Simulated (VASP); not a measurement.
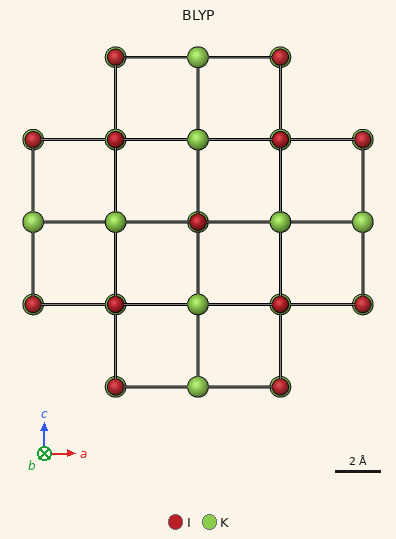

A crystal of KI (set up in Fm-3m), relaxed (cell and atoms) with several functionals. The picture shows the result with BLYP. The picture is a ball-and-stick view of the conventional cell (4 times the calculation's cell), seen along the b axis. Lengths and directions refer to the drawn axes.

Computed with VASP 6.6.1: VASP PAW PBE potentials, recommended; VASP PAW LDA potentials, recommended (each functional with its own set). Settings: plane-wave cutoff 600 eV; k-point mesh 7 × 7 × 7; occupations fermi-dirac; smearing width 0.05 eV; no spin polarisation.

```
 functional  volume (Å³/atom)  a (Å)
       BLYP            49.452  7.341
     r2SCAN            44.645  7.095
 optB88-vdW            43.333  7.025
       RPBE            51.190  7.426
        LDA            39.784  6.828
       SCAN                 ?      ?
       AM05            45.823  7.157
rev-vdW-DF2            43.489  7.033
     PBEsol            43.155  7.015
        PBE            46.423  7.188
       PW91            46.367  7.185
     revPBE            50.501  7.393
```

Question: One row is withheld. What does the calculation give there?

Answer: With SCAN the volume falls between rev-vdW-DF2 (43.489) and r2SCAN (44.645). The calculation gives 44.051 Å³/atom (a = 7.063 Å). Left out of the table: vdW-DF-cx, which met the thresholds at the start cell and never moved. In order of volume: LDA < PBEsol < optB88-vdW < rev-vdW-DF2 < SCAN < r2SCAN < AM05 < PW91 < PBE < BLYP < revPBE < RPBE; the spread is 28.7 %.

Run times: 12 timed runs behind this (inputs of 2 atoms) took 65 s to 6.5 min of wall time each (median 1.7 min), on one MPI rank of Intel Xeon Platinum 8488C (Sapphire Rapids). Among them: PW91 cell relaxation, 65 s; PBE cell relaxation, 89 s; AM05 cell relaxation, 97 s; SCAN cell relaxation, 2.1 min; r2SCAN cell relaxation, 4.4 min; optB88-vdW cell relaxation, 6.5 min. The times give a sense of scale, and aren't a controlled comparison. The hosts were shared with other jobs.
